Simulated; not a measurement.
```yaml
crystal:
  lattice:
    - [-1.32553, 2.29589, 0.00000]
    - [0.00000, 0.00000, 4.54174]
    - [8.08575, 4.36219, 0.00000]
  atoms:
    - { symbol: Si, position: [0.53333, 0.25000, 0.83333] }
    - { symbol: Si, position: [0.95833, 0.25000, 0.08333] }
    - { symbol: Si, position: [0.48333, 0.25000, 0.33333] }
    - { symbol: Si, position: [0.00833, 0.25000, 0.58333] }
    - { symbol: Si, position: [0.04167, 0.75000, 0.91667] }
    - { symbol: Si, position: [0.46667, 0.75000, 0.16667] }
    - { symbol: Si, position: [0.99167, 0.75000, 0.41667] }
    - { symbol: Si, position: [0.51667, 0.75000, 0.66667] }
```

Space group P2₁/m; a cell that goes back to a database of computed crystals (as listed there, or changed since), not necessarily the ambient phase.

All numbers below come from DFT LDA, scalar-relativistic, plane waves, PAW.

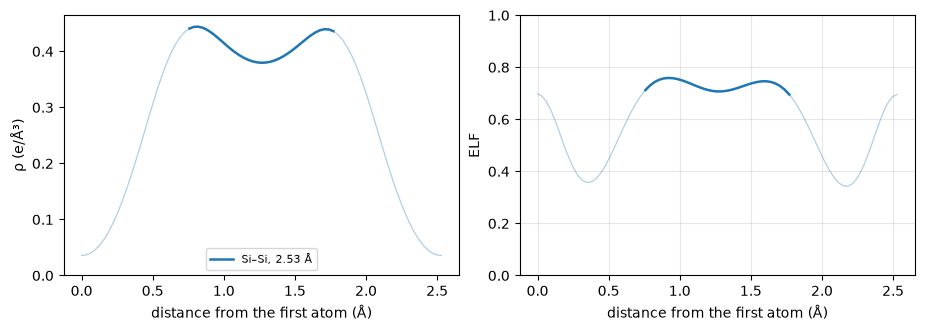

Si. Valence pseudo-density and electron localisation function along straight lines between neighbouring atoms. Thin, pale parts lie inside the atomic spheres.

In a PAW calculation such maps are meaningful between the atoms, not at the nuclei.

### What can be read from the curves?

Si–Si (2.53 Å): ρ is about 0.38 e/Å³ halfway; the ELF peaks at about 0.75 between the atoms.

The LDA single point behind this (8 atoms in its input) took 1.7 min of wall time on 2 threads of Intel Xeon at 2.5 GHz (Skylake/Cascade Lake), with a peak memory of 1.2 GiB. Command: `dft run input.yaml --threads 2 --pin off --max-ram 5120MiB --backend cpu --events-out ev --progress --plain --runs-dir out`. The host was shared with other jobs. The program was a development build.
